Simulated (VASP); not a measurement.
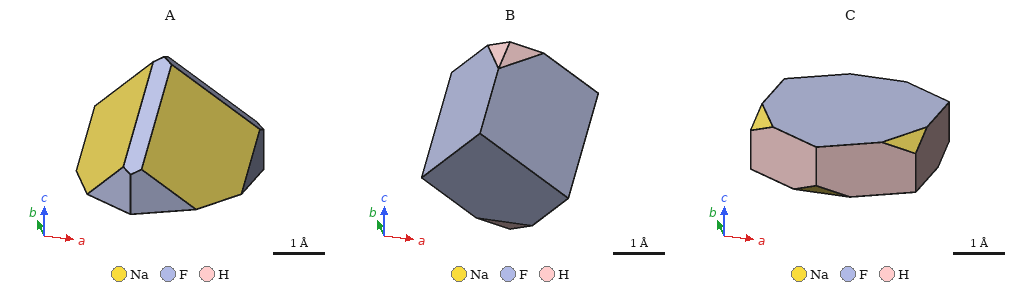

Computed Voronoi cells of the 3 sites of this structure, drawn to one scale and in one orientation; each face has the colour of the neighbour behind it.

NaHF2, space group R-3m:H (No. 166), a = 3.474 Å, b = 3.474 Å, c = 13.750 Å, α = 90.00°, β = 90.00°, γ = 120.00°

```tsv
site	Wyckoff	x	y	z
Na	3a	0.0000	0.0000	0.0000
F	6c	0.6667	0.3333	0.9157
H	3b	0.6667	0.3333	0.8333
```

Origin: an entry of the Crystallography Open Database, as set up for an electronic-structure calculation.

> Which cell belongs to which site?

A is F (13 faces above 1 % of the solid angle, 11.8 Å³, facing Na 48 %, H 35 %, F 17 %); B is Na (6 faces above 1 % of the solid angle, 12.6 Å³, mostly facing F); C is H (8 faces above 1 % of the solid angle, 11.7 Å³, mostly facing F).

Run time: the PBE single point behind this (4 atoms in its input) took 1.9 min on one MPI rank of Intel Xeon Platinum 8488C (Sapphire Rapids). Launch command: `mpirun -np 1 vasp_std > vasp.out`. The host was shared, so the time is rough.
